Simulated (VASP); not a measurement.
## Geometry relaxation of TiNi (part 4 of 5)

Continued. System: TiNi (4 atoms in the cell). Method: Kohn-Sham DFT of a periodic cell, PBE, VASP PAW PBE potentials, recommended, spin-polarised (VASP 6.6.1); cutoff 520 eV, 12×9×8 k-mesh, Gaussian smearing of 0.1 eV, collinear spins. The structure derives from an entry of the Crystallography Open Database.

Geometry of the input (Å; fractional positions):
```
2.8837  0.0000  0.0000
0.0000  4.1062  0.0000
-0.6446  0.0000  4.6227
Ti 0.4113  0.7500  0.7184
Ti 0.5887  0.2500  0.2816
Ni 0.9613  0.2500  0.8252
Ni 0.0387  0.7500  0.1748
```

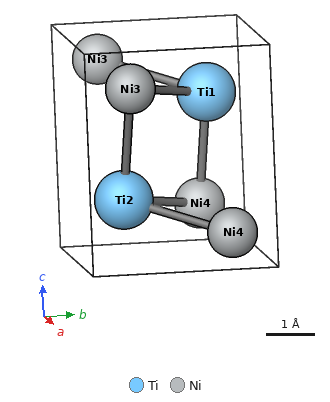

Figure 1. The geometry at step 11 of the log (ball-and-stick view of the cell of the calculation, seen slightly off an axis; atoms are numbered from 1 in the order of the input).

### Parts of OUTCAR, continued
```
 k-point    24 :       0.1667    0.3333   -0.0000
  band No.  band energies     occupation
      1     -48.0151      1.00000
      2     -47.9982      1.00000
      3     -24.3175      1.00000
      4     -24.2848      1.00000
      5     -24.2197      1.00000
      6     -24.2016      1.00000
      7     -24.1842      1.00000
      8     -24.1586      1.00000
      9       3.1202      1.00000
     10       5.1240      1.00000
     11       5.5185      1.00000
     12       6.0334      1.00000
     13       6.1824      1.00000
     14       6.4381      1.00000
     15       6.5480      1.00000
     16       6.7547      1.00000
     17       7.0626      1.00000
     18       7.1461      1.00000
     19       7.2763      1.00000
     20       7.4712      1.00000
     21       8.3255      1.00000
     22       8.8136      0.99991
     23       9.3720      0.00002
     24       9.6651      0.00000
     25       9.8073      0.00000
     26      10.1824      0.00000
     27      10.7288      0.00000
     28      10.9765      0.00000

 [... further k-points ...]

 spin component 2

 k-point     1 :       0.0000    0.0000    0.0000
  band No.  band energies     occupation
      1     -48.0340      1.00000
      2     -47.9978      1.00000
      3     -24.3395      1.00000
      4     -24.3052      1.00000
      5     -24.2039      1.00000
      6     -24.1379      1.00000
      7     -24.1260      1.00000
      8     -24.1057      1.00000
      9       1.5048      1.00000
     10       5.0856      1.00000
     11       5.3511      1.00000
     12       5.4850      1.00000
     13       5.6341      1.00000
     14       6.5080      1.00000
     15       6.8991      1.00000
     16       6.9860      1.00000
     17       7.0583      1.00000
     18       7.4138      1.00000
     19       7.4803      1.00000
     20       7.5106      1.00000
     21       8.6201      1.00000
     22       9.3082      0.00058
     23       9.5152      0.00000
     24       9.5942      0.00000
     25      10.6835      0.00000
     26      10.8501      0.00000
     27      10.9839      0.00000
     28      11.4170      0.00000

 k-point     2 :       0.0833    0.0000   -0.0000
  band No.  band energies     occupation
      1     -48.0314      1.00000
      2     -47.9958      1.00000
      3     -24.3362      1.00000
      4     -24.3024      1.00000
      5     -24.2031      1.00000
      6     -24.1542      1.00000
      7     -24.1354      1.00000
      8     -24.1211      1.00000
      9       1.6480      1.00000
     10       5.1777      1.00000
     11       5.4238      1.00000
     12       5.5052      1.00000
     13       5.6809      1.00000
     14       6.4983      1.00000
     15       6.8833      1.00000
     16       6.9282      1.00000
     17       7.0378      1.00000
     18       7.3683      1.00000
     19       7.4912      1.00000
     20       7.5080      1.00000
     21       8.5551      1.00000
     22       9.3178      0.00035
     23       9.4912      0.00000
     24       9.6637      0.00000
     25      10.1371      0.00000
     26      10.7967      0.00000
     27      11.1215      0.00000
     28      11.1370      0.00000

 k-point     3 :       0.1667    0.0000   -0.0000
  band No.  band energies     occupation
      1     -48.0240      1.00000
      2     -47.9904      1.00000
      3     -24.3272      1.00000
      4     -24.2968      1.00000
      5     -24.2103      1.00000
      6     -24.2010      1.00000
      7     -24.1845      1.00000
      8     -24.1259      1.00000
      9       2.0665      1.00000
     10       5.4170      1.00000
     11       5.5618      1.00000
     12       5.6250      1.00000
     13       5.7950      1.00000
     14       6.4722      1.00000
     15       6.6851      1.00000
     16       6.9179      1.00000
     17       6.9838      1.00000
     18       7.2792      1.00000
     19       7.4308      1.00000
     20       7.5947      1.00000
     21       8.4168      1.00000
     22       9.1576      0.13126
     23       9.3401      0.00011
     24       9.7276      0.00000
     25       9.9072      0.00000
     26      10.7043      0.00000
     27      10.8233      0.00000
     28      11.3002      0.00000

 k-point     4 :       0.2500    0.0000   -0.0000
  band No.  band energies     occupation
      1     -48.0139      1.00000
      2     -47.9831      1.00000
      3     -24.3145      1.00000
      4     -24.3078      1.00000
      5     -24.2878      1.00000
      6     -24.2387      1.00000
      7     -24.1986      1.00000
      8     -24.1242      1.00000
      9       2.7247      1.00000
     10       5.6451      1.00000
     11       5.6637      1.00000
     12       5.8995      1.00000
     13       5.9342      1.00000
     14       6.4247      1.00000
     15       6.4341      1.00000
     16       6.8986      1.00000
     17       6.9113      1.00000
     18       7.2539      1.00000
     19       7.3317      1.00000
     20       7.7433      1.00000
     21       8.3053      1.00000
     22       8.5577      1.00000
     23       9.3442      0.00009
     24       9.7006      0.00000
     25      10.3104      0.00000
     26      10.5705      0.00000
     27      10.6392      0.00000
     28      11.3135      0.00000

 k-point     5 :       0.3333    0.0000    0.0000
  band No.  band energies     occupation
      1     -48.0037      1.00000
      2     -47.9760      1.00000
      3     -24.3707      1.00000
      4     -24.3594      1.00000
      5     -24.3013      1.00000
      6     -24.2453      1.00000
      7     -24.1966      1.00000
      8     -24.1225      1.00000
      9       3.5522      1.00000
     10       5.7459      1.00000
     11       5.8005      1.00000
     12       5.9274      1.00000
     13       6.1406      1.00000
     14       6.2308      1.00000
     15       6.3800      1.00000
     16       6.8345      1.00000
     17       6.9695      1.00000
     18       7.2155      1.00000
     19       7.3733      1.00000
     20       7.8999      1.00000
     21       8.0872      1.00000
     22       8.3032      1.00000
     23       9.2400      0.01112
     24       9.6810      0.00000
     25      10.4633      0.00000
     26      10.4916      0.00000
     27      10.7580      0.00000
     28      11.2899      0.00000

 [... the levels of 18 k-points are left out ...]

 k-point    24 :       0.1667    0.3333   -0.0000
  band No.  band energies     occupation
      1     -48.0151      1.00000
      2     -47.9982      1.00000
      3     -24.3175      1.00000
      4     -24.2848      1.00000
      5     -24.2197      1.00000
      6     -24.2016      1.00000
      7     -24.1842      1.00000
      8     -24.1586      1.00000
      9       3.1202      1.00000
     10       5.1240      1.00000
     11       5.5185      1.00000
     12       6.0334      1.00000
     13       6.1824      1.00000
     14       6.4381      1.00000
     15       6.5480      1.00000
     16       6.7547      1.00000
     17       7.0626      1.00000
     18       7.1461      1.00000
     19       7.2763      1.00000
     20       7.4712      1.00000
     21       8.3255      1.00000
     22       8.8136      0.99991
     23       9.3720      0.00002
     24       9.6651      0.00000
     25       9.8073      0.00000
     26      10.1824      0.00000
     27      10.7288      0.00000
     28      10.9765      0.00000

 [... further k-points ...]

------------------------ aborting loop because EDIFF is reached ----------------------------------------

  FORCE on cell =-STRESS in cart. coord.  units (eV):
  Direction    XX          YY          ZZ          XY          YZ          ZX
  --------------------------------------------------------------------------------------
  -------------------------------------------------------------------------------------
  Total        0.0244805      0.0325167      0.0188788      0.0000000      0.0000000     -0.0107888
  in kB        0.7094118      0.9422892      0.5470818      0.0000000      0.0000000     -0.3126440
  external PRESSURE =       0.7329276 kB  Pullay stress =       0.0000000 kB

 VOLUME and BASIS-vectors are now :
 -----------------------------------------------------------------------------
  energy-cutoff  :      520.00
  volume of cell :       55.29
      direct lattice vectors                 reciprocal lattice vectors
     2.946563030  0.000000000 -0.107032469     0.341563584  0.000000000  0.060155842
     0.000000000  4.021097116  0.000000000     0.000000000  0.248688348  0.000000000
    -0.827114073  0.000000000  4.696336018     0.007784450  0.000000000  0.214302943

 POSITION                                       TOTAL-FORCE (eV/Angst)
 -----------------------------------------------------------------------------------
      0.55217      3.01582      3.32264         0.001285     -0.000000     -0.002322
      1.56728      1.00527      1.26666        -0.001285     -0.000000      0.002322
      2.07438      1.00527      3.79207        -0.000266     -0.000000     -0.009950
      0.04507      3.01582      0.79724         0.000266      0.000000      0.009950
 -----------------------------------------------------------------------------------
    total drift:                               -0.000000      0.000000      0.000000

  FREE ENERGIE OF THE ION-ELECTRON SYSTEM (eV)
  ---------------------------------------------------
  free  energy   TOTEN  =       -28.2198995779 eV

  energy  without entropy=      -28.2065593919  energy(sigma->0) =      -28.21322948

 reached required accuracy - stopping structural energy minimisation

 total charge

# of ion       s       p       d       tot
------------------------------------------
    1        2.233   6.152   1.845  10.230
    2        2.233   6.152   1.845  10.230
    3        0.590   0.510   8.307   9.408
    4        0.590   0.510   8.307   9.408
--------------------------------------------------
tot          5.645  13.326  20.304  39.275

 magnetization (x)

# of ion       s       p       d       tot
------------------------------------------
    1       -0.000   0.000  -0.000  -0.000
    2       -0.000   0.000  -0.000  -0.000
    3        0.000   0.000  -0.000   0.000
    4        0.000   0.000  -0.000   0.000
--------------------------------------------------
tot         -0.000   0.000  -0.000  -0.000
```

### CONTCAR
```
TiNi
   1.00000000000000
     2.9465630296136749    0.0000000000000000   -0.1070324688445399
     0.0000000000000000    4.0210971162460307    0.0000000000000000
    -0.8271140726037642    0.0000000000000000    4.6963360176715154
  Ti              Ni
     2     2
Direct
     0.3884783568606597    0.7500000000000000    0.7163500782622750
     0.6115216431393404    0.2500000000000000    0.2836499217377252
     0.9366468510785826    0.2500000000000000    0.8287991221415119
     0.0633531489214172    0.7500000000000000    0.1712008778584880

  0.00000000E+00  0.00000000E+00  0.00000000E+00
  0.00000000E+00  0.00000000E+00  0.00000000E+00
  0.00000000E+00  0.00000000E+00  0.00000000E+00
  0.00000000E+00  0.00000000E+00  0.00000000E+00
```

### Trajectory as extended XYZ (Å, eV, eV/Å), 26 frames, from step=0 to step=25
```
4
Lattice="2.8837 0.0000 0.0000 0.0000 4.1062 0.0000 -0.6446 0.0000 4.6227" Properties=species:S:1:pos:R:3:forces:R:3 step=0 energy=-28.19961
Ti    0.7230    3.0796    3.3209    0.0667   0.0000  -0.0967
Ti    1.5161    1.0266    1.3017   -0.0667   0.0000   0.0967
Ni    2.2402    1.0266    3.8146   -0.0626   0.0000   0.0353
Ni   -0.0011    3.0796    0.8080    0.0626   0.0000  -0.0353
4
Lattice="2.9036 0.0000 -0.0082 0.0000 4.0998 0.0000 -0.6622 0.0000 4.6357" Properties=species:S:1:pos:R:3:forces:R:3 step=1 energy=-28.20469
Ti    0.7218    3.0749    3.3222    0.0069   0.0000   0.0003
Ti    1.5196    1.0250    1.3053   -0.0069   0.0000  -0.0003
Ni    2.2417    1.0250    3.8192   -0.0723   0.0000   0.0474
Ni   -0.0003    3.0749    0.8083    0.0723   0.0000  -0.0474
4
Lattice="2.9115 0.0000 -0.0115 0.0000 4.0972 0.0000 -0.6693 0.0000 4.6409" Properties=species:S:1:pos:R:3:forces:R:3 step=2 energy=-28.20517
Ti    0.7213    3.0729    3.3227   -0.0160   0.0000   0.0374
Ti    1.5210    1.0243    1.3067    0.0160   0.0000  -0.0374
Ni    2.2423    1.0243    3.8210   -0.0754   0.0000   0.0503
Ni    0.0000    3.0729    0.8084    0.0754   0.0000  -0.0503
4
Lattice="2.9205 0.0000 -0.0185 0.0000 4.0751 0.0000 -0.6825 0.0000 4.6363" Properties=species:S:1:pos:R:3:forces:R:3 step=3 energy=-28.20855
Ti    0.7168    3.0563    3.3151   -0.0490   0.0000   0.0593
Ti    1.5212    1.0188    1.3027    0.0490   0.0000  -0.0593
Ni    2.2359    1.0188    3.8130   -0.0757   0.0000   0.0265
Ni    0.0021    3.0563    0.8048    0.0757   0.0000  -0.0265
4
Lattice="2.9279 0.0000 -0.0243 0.0000 4.0568 0.0000 -0.6934 0.0000 4.6324" Properties=species:S:1:pos:R:3:forces:R:3 step=4 energy=-28.20945
Ti    0.7131    3.0426    3.3088   -0.0764   0.0000   0.0761
Ti    1.5214    1.0142    1.2994    0.0764   0.0000  -0.0761
Ni    2.2307    1.0142    3.8064   -0.0748   0.0000   0.0042
Ni    0.0038    3.0426    0.8018    0.0748   0.0000  -0.0042
4
Lattice="2.9315 0.0000 -0.0259 0.0000 4.0520 0.0000 -0.6968 0.0000 4.6355" Properties=species:S:1:pos:R:3:forces:R:3 step=5 energy=-28.21073
Ti    0.7098    3.0390    3.3127   -0.0697   0.0000   0.0546
Ti    1.5250    1.0130    1.2970    0.0697   0.0000  -0.0546
Ni    2.2276    1.0130    3.8082   -0.0675   0.0000  -0.0049
Ni    0.0071    3.0390    0.8014    0.0675   0.0000   0.0049
4
Lattice="2.9424 0.0000 -0.0307 0.0000 4.0374 0.0000 -0.7068 0.0000 4.6447" Properties=species:S:1:pos:R:3:forces:R:3 step=6 energy=-28.21314
Ti    0.6997    3.0281    3.3244   -0.0496   0.0000  -0.0136
Ti    1.5358    1.0094    1.2896    0.0496   0.0000   0.0136
Ni    2.2183    1.0094    3.8137   -0.0434   0.0000  -0.0341
Ni    0.0172    3.0281    0.8003    0.0434   0.0000   0.0341
4
Lattice="2.9641 0.0000 -0.0402 0.0000 4.0083 0.0000 -0.7269 0.0000 4.6631" Properties=species:S:1:pos:R:3:forces:R:3 step=7 energy=-28.21096
Ti    0.6795    3.0062    3.3480   -0.0118   0.0000  -0.1612
Ti    1.5576    1.0021    1.2749    0.0118   0.0000   0.1612
Ni    2.1995    1.0021    3.8248    0.0106   0.0000  -0.0963
Ni    0.0376    3.0062    0.7981   -0.0106   0.0000   0.0963
4
Lattice="2.9482 0.0000 -0.0332 0.0000 4.0296 0.0000 -0.7122 0.0000 4.6496" Properties=species:S:1:pos:R:3:forces:R:3 step=8 energy=-28.21348
Ti    0.6943    3.0222    3.3308   -0.0391   0.0000  -0.0521
Ti    1.5417    1.0074    1.2856    0.0391   0.0000   0.0521
Ni    2.2132    1.0074    3.8167   -0.0294   0.0000  -0.0508
Ni    0.0228    3.0222    0.7997    0.0294   0.0000   0.0508
4
Lattice="2.9521 0.0000 -0.0408 0.0000 4.0344 0.0000 -0.7251 0.0000 4.6572" Properties=species:S:1:pos:R:3:forces:R:3 step=9 energy=-28.21489
Ti    0.6812    3.0258    3.3328   -0.0387   0.0000  -0.0404
Ti    1.5458    1.0086    1.2835    0.0387   0.0000   0.0404
Ni    2.1997    1.0086    3.8136   -0.0190   0.0000  -0.0181
Ni    0.0273    3.0258    0.8027    0.0190   0.0000   0.0181
4
Lattice="2.9553 0.0000 -0.0472 0.0000 4.0383 0.0000 -0.7357 0.0000 4.6634" Properties=species:S:1:pos:R:3:forces:R:3 step=10 energy=-28.21524
Ti    0.6703    3.0288    3.3345   -0.0382   0.0000  -0.0306
Ti    1.5492    1.0096    1.2818    0.0382   0.0000   0.0306
Ni    2.1885    1.0096    3.8111   -0.0100   0.0000   0.0084
Ni    0.0310    3.0288    0.8052    0.0100   0.0000  -0.0084
4
Lattice="2.9542 0.0000 -0.0515 0.0000 4.0374 0.0000 -0.7423 0.0000 4.6626" Properties=species:S:1:pos:R:3:forces:R:3 step=11 energy=-28.21603
Ti    0.6622    3.0280    3.3317   -0.0374   0.0000  -0.0303
Ti    1.5497    1.0093    1.2795    0.0374   0.0000   0.0303
Ni    2.1791    1.0093    3.8055   -0.0043   0.0000   0.0185
Ni    0.0328    3.0280    0.8057    0.0043   0.0000  -0.0185
4
Lattice="2.9514 0.0000 -0.0627 0.0000 4.0348 0.0000 -0.7593 0.0000 4.6605" Properties=species:S:1:pos:R:3:forces:R:3 step=12 energy=-28.21730
Ti    0.6412    3.0261    3.3243   -0.0347   0.0000  -0.0288
Ti    1.5509    1.0087    1.2736    0.0347   0.0000   0.0288
Ni    2.1544    1.0087    3.7910    0.0112   0.0000   0.0455
Ni    0.0377    3.0261    0.8069   -0.0112   0.0000  -0.0455
4
Lattice="2.9457 0.0000 -0.0850 0.0000 4.0296 0.0000 -0.7933 0.0000 4.6563" Properties=species:S:1:pos:R:3:forces:R:3 step=13 energy=-28.21648
Ti    0.5993    3.0222    3.3096   -0.0302   0.0000  -0.0234
Ti    1.5532    1.0074    1.2617    0.0302   0.0000   0.0234
Ni    2.1052    1.0074    3.7622    0.0440   0.0000   0.1006
Ni    0.0472    3.0222    0.8091   -0.0440   0.0000  -0.1006
4
Lattice="2.9495 0.0000 -0.0699 0.0000 4.0331 0.0000 -0.7703 0.0000 4.6591" Properties=species:S:1:pos:R:3:forces:R:3 step=14 energy=-28.21754
Ti    0.6276    3.0248    3.3195   -0.0335   0.0000  -0.0288
Ti    1.5516    1.0083    1.2697    0.0335   0.0000   0.0288
Ni    2.1385    1.0083    3.7817    0.0214   0.0000   0.0621
Ni    0.0407    3.0248    0.8075   -0.0214   0.0000  -0.0621
4
Lattice="2.9498 0.0000 -0.0729 0.0000 4.0327 0.0000 -0.7751 0.0000 4.6617" Properties=species:S:1:pos:R:3:forces:R:3 step=15 energy=-28.21790
Ti    0.6217    3.0245    3.3191   -0.0315   0.0000  -0.0220
Ti    1.5530    1.0082    1.2696    0.0315   0.0000   0.0220
Ni    2.1335    1.0082    3.7820    0.0205   0.0000   0.0585
Ni    0.0412    3.0245    0.8067   -0.0205   0.0000  -0.0585
4
Lattice="2.9504 0.0000 -0.0819 0.0000 4.0313 0.0000 -0.7893 0.0000 4.6694" Properties=species:S:1:pos:R:3:forces:R:3 step=16 energy=-28.21876
Ti    0.6039    3.0235    3.3180   -0.0266   0.0000  -0.0036
Ti    1.5572    1.0078    1.2695    0.0266   0.0000   0.0036
Ni    2.1184    1.0078    3.7830    0.0182   0.0000   0.0470
Ni    0.0427    3.0235    0.8044   -0.0182   0.0000  -0.0470
4
Lattice="2.9517 0.0000 -0.0999 0.0000 4.0286 0.0000 -0.8176 0.0000 4.6847" Properties=species:S:1:pos:R:3:forces:R:3 step=17 energy=-28.21950
Ti    0.5685    3.0215    3.3157   -0.0154   0.0000   0.0341
Ti    1.5656    1.0072    1.2691    0.0154   0.0000  -0.0341
Ni    2.0883    1.0072    3.7851    0.0134   0.0000   0.0220
Ni    0.0457    3.0215    0.7997   -0.0134   0.0000  -0.0220
4
Lattice="2.9462 0.0000 -0.1056 0.0000 4.0193 0.0000 -0.8250 0.0000 4.6881" Properties=species:S:1:pos:R:3:forces:R:3 step=18 energy=-28.21970
Ti    0.5550    3.0144    3.3163   -0.0023   0.0000   0.0059
Ti    1.5662    1.0048    1.2662    0.0023   0.0000  -0.0059
Ni    2.0755    1.0048    3.7862    0.0070   0.0000  -0.0101
Ni    0.0457    3.0144    0.7964   -0.0070   0.0000   0.0101
4
Lattice="2.9480 0.0000 -0.1037 0.0000 4.0224 0.0000 -0.8225 0.0000 4.6870" Properties=species:S:1:pos:R:3:forces:R:3 step=19 energy=-28.21979
Ti    0.5595    3.0168    3.3161   -0.0069   0.0000   0.0151
Ti    1.5660    1.0056    1.2672    0.0069   0.0000  -0.0151
Ni    2.0798    1.0056    3.7858    0.0090   0.0000   0.0004
Ni    0.0457    3.0168    0.7975   -0.0090   0.0000  -0.0004
4
Lattice="2.9468 0.0000 -0.1069 0.0000 4.0213 0.0000 -0.8269 0.0000 4.6967" Properties=species:S:1:pos:R:3:forces:R:3 step=20 energy=-28.21990
Ti    0.5524    3.0160    3.3230    0.0021   0.0000  -0.0026
Ti    1.5675    1.0053    1.2668   -0.0021   0.0000   0.0026
Ni    2.0748    1.0053    3.7927   -0.0001   0.0000  -0.0108
Ni    0.0451    3.0160    0.7972    0.0001   0.0000   0.0108
4
Lattice="2.9468 0.0000 -0.1069 0.0000 4.0213 0.0000 -0.8269 0.0000 4.6967" Properties=species:S:1:pos:R:3:forces:R:3 step=21 energy=-28.21990
Ti    0.5524    3.0160    3.3230    0.0019   0.0000  -0.0027
Ti    1.5675    1.0053    1.2668   -0.0019   0.0000   0.0027
Ni    2.0748    1.0053    3.7927   -0.0002   0.0000  -0.0116
Ni    0.0451    3.0160    0.7972    0.0002   0.0000   0.0116
```

The PBE cell relaxation behind this (4 atoms in its input) needed 62 min on one MPI rank of Intel Xeon 6975P-C (Granite Rapids). Command: `mpirun -np 1 vasp_std > vasp.out`. The host was shared with other jobs.
